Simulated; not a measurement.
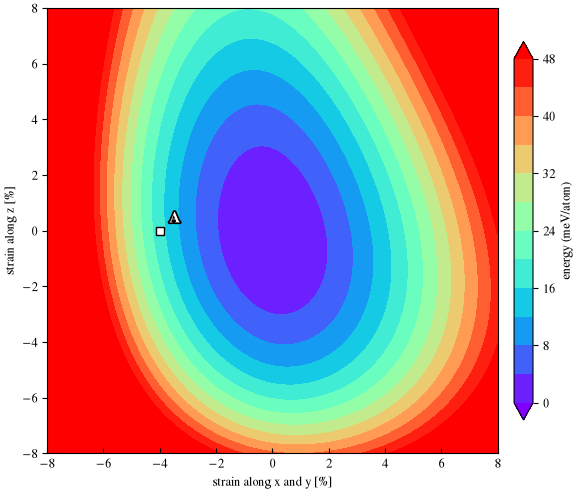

CsCl (Fm-3m, No. 225; 2 atoms in the cell). The cell is strained homogeneously, by one strain along x and y and another along z, with fractional coordinates fixed (x, y and z along the cube axes). First axis: strain along x and y. Second axis: strain along z. The scan uses a 5 × 5 grid. Energies: meV/atom, counted from the lowest grid point. The reference cell is the one listed in the database, not relaxed at this level. Level of theory: DFT r2SCAN, scalar-relativistic, plane waves, PAW. Settings: cutoff 500 eV, k-mesh 6×6×6, gaussian smearing 0.05 eV, no spin polarisation.

The picture shows filled contours, one colour for all values above the top of the scale, the point A. Between grid points the surface is interpolated.

Is A at rest? If not, where is it pushed?

Answer. A, at strain along x and y = −4 %, strain along z = 0 %, is not a stationary point. The computed force is 10 meV/atom for each 1 % towards larger values of strain along x and y and 0.77 meV/atom for each 1 % towards larger values of strain along z.
